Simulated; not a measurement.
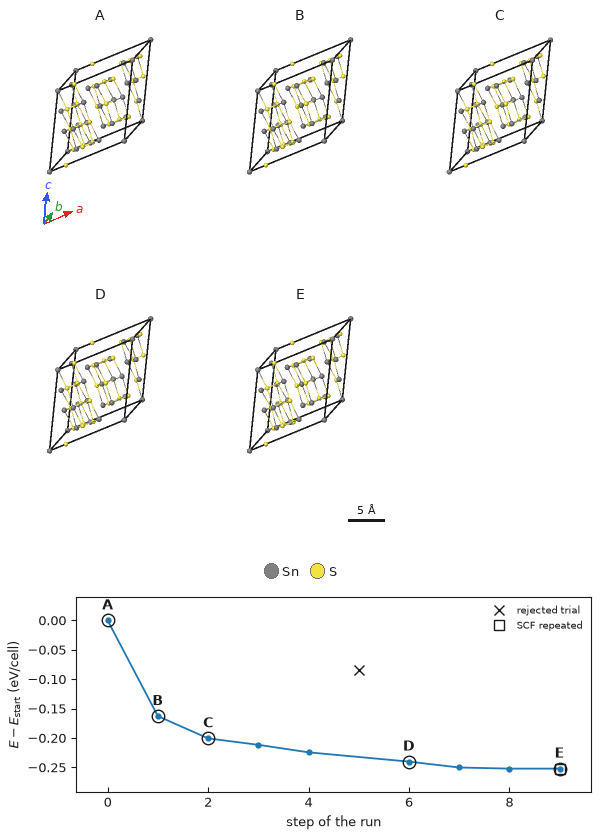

Frames of a relaxation of a defect cell of composition Sn24S23, marked on the history of the run. A ball-and-stick model of the cell of the calculation (origin shifted), seen slightly off an axis.

Case: S vacancy (site c), charge +0, atoms relaxed at the host's cell.

Theory: DFT PBE, scalar-relativistic, plane waves, PAW. (plane-wave cutoff 420 eV; k-point mesh 2 × 2 × 2; occupations gaussian; smearing width 0.02 eV; no spin polarisation; atoms relaxed in a fixed cell; force threshold 0.025 eV/Å; at most 45 steps)

### What happens along the run?

The atom that moves furthest is a Sn atom (0.27 Å along +a). By element the largest moves are Sn 0.27 Å, S 0.15 Å. The lattice vectors keep their values. Near-neighbour distances that change, for instance: S–Sn 2.925 → 3.224 Å, S–Sn 2.925 → 2.767 Å, S–Sn 2.925 → 3.031 Å, S–Sn 2.925 → 2.846 Å. Bond angles that change, for instance: Sn–S–Sn 169.3° → 178.4°, S–Sn–S 169.3° → 176.8°, Sn–S–Sn 95.4° → 88.2°. After 7 accepted moves (9 points after the start) the energy has fallen by 0.252 eV per cell of the calculation. The largest force component goes from 0.62 to 0.023 eV/Å. The line search rejected the trial step at point 5 of the run, counted from 0. 1 step only repeated the SCF at the same geometry. The run took 9.3 min on 4 threads of Arm Neoverse V1 (shared host), peak memory 6.7 GiB. From step 0 to 1: a Sn atom moves most (0.19 Å), energy −0.163 eV per cell of the calculation. From step 1 to 2: a Sn atom moves most (0.18 Å), energy −37.8 meV per cell of the calculation. From step 2 to 6: Sn atoms move most (0.08 Å), energy −39.5 meV per cell of the calculation. From step 6 to 9: Sn atoms move most (0.09 Å), energy −11.9 meV per cell of the calculation.
